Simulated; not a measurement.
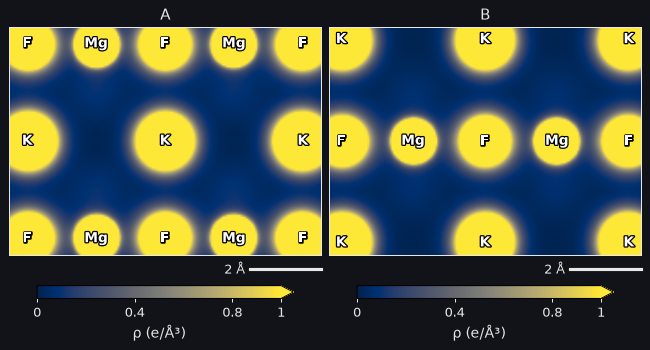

KMgF3. The valence charge density (pseudo) of two cells that differ in size, on the (110) plane of each (indices in the axes of the calculation cell), at one length scale and on one colour scale; one has 11.7 and the other 13.3 Å³ an atom.

Theory: DFT PBE, scalar-relativistic, plane waves, PAW.

In a PAW calculation such maps are meaningful between the atoms, not at the nuclei.

### Which panel shows the smaller cell, and what does the compression change?

Panel A is the smaller cell, by 12 % in volume. From the larger cell to the smaller, the shortest K–F contact goes from 2.87 to 2.75 Å, and the density at its midpoint from 0.07 to 0.1 e/Å³; Mg–F goes from 2.03 to 1.94 Å, and the density at its midpoint from 0.32 to 0.39 e/Å³; the pressure goes from 0.0 to 11 GPa; the Kohn–Sham gap goes from 7.0 eV to 7.9 eV.

Cost: of two timed runs behind this (PBE single point; inputs of 5 atoms), the shorter needed 3.5 s of wall time and the longer 42 s, on one thread of Intel Xeon Platinum 8259CL (Skylake/Cascade Lake). The hosts were shared, and the program was a development build.
